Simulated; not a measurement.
Structure data:

```
In Ga P
1.0
     3.99894    0.00000    0.00000
    -1.99947    3.46319    0.00000
     0.00000    0.00000   19.68430
In Ga P
3 3 6
Direct
  0.33333 0.66667 0.16595
  0.00000 0.00000 0.49928
  0.66667 0.33333 0.83262
  0.66667 0.33333 0.33328
  0.33333 0.66667 0.66661
  0.00000 0.00000 0.99994
  0.66667 0.33333 0.21397
  0.33333 0.66667 0.03681
  0.33333 0.66667 0.54730
  0.00000 0.00000 0.37014
  0.00000 0.00000 0.88064
  0.66667 0.33333 0.70347
```

**What does this file describe?**

The structure is one of InGaP2. The lattice is rhombohedral (trigonal R) and the space group R3m (No. 160). Cell content 3 In, 3 Ga, 6 P; Z = 3. Each In atom has four P in a tetrahedral arrangement at 2.49 to 2.54 Å around it. The coordination shell of Ga holds four P in a tetrahedral arrangement at 2.35 to 2.42 Å. P takes two kinds of site: 3a with three In and one Ga in a distorted tetrahedral arrangement (2.49 Å to In, 2.35 Å to Ga); 3a with three Ga and one In in a tetrahedral arrangement (2.42 Å to Ga, 2.54 Å to In). The bonds build a three-dimensional framework.

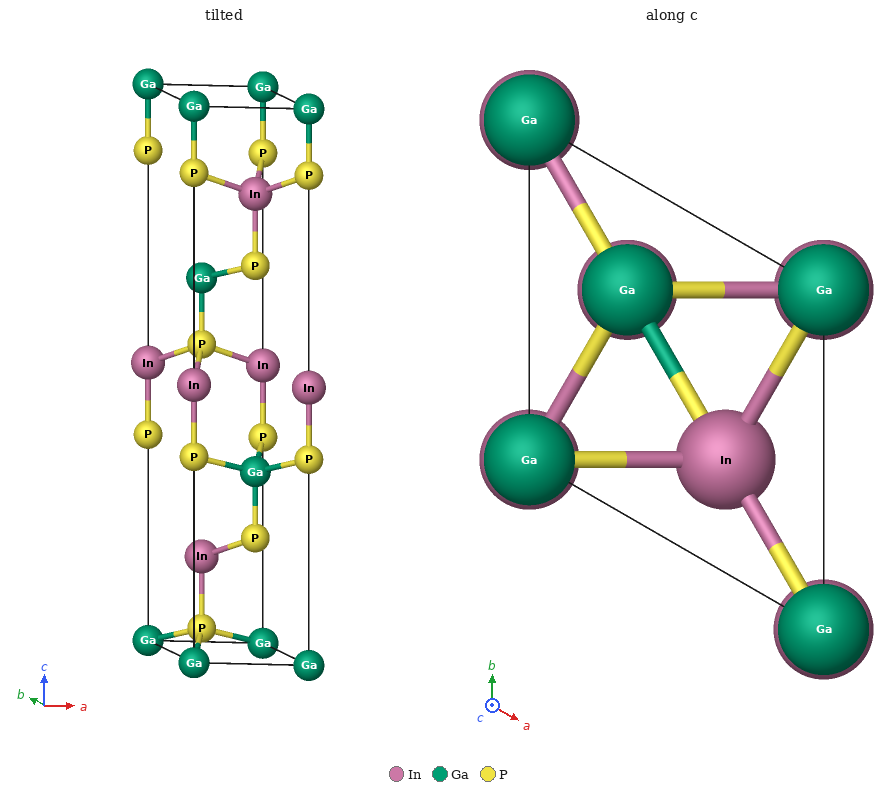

Ball-and-stick representation of a periodic structure, projected slightly off an axis and along the c axis. Lines trace the edges of the conventional unit cell.

The model was built from a structure listed in the Materials Project. Earlier steps of the study, as a rule a relaxation of our own, may have changed the cell and positions, so they can lie some per cent off the listed ones. The program was used for an electronic-structure calculation on it.

Timing: the PBEsol single point behind this (4 atoms in its input) took 3.7 min of wall time on 2 threads of Intel Xeon Platinum 8175M (Skylake/Cascade Lake), with a peak memory of 1.8 GiB. The command was `dft run input.yaml --threads 2 --pin off --max-ram 6144MiB --backend cpu --events-out ev --progress --plain --runs-dir out`. The host was shared, and the program was a development build.
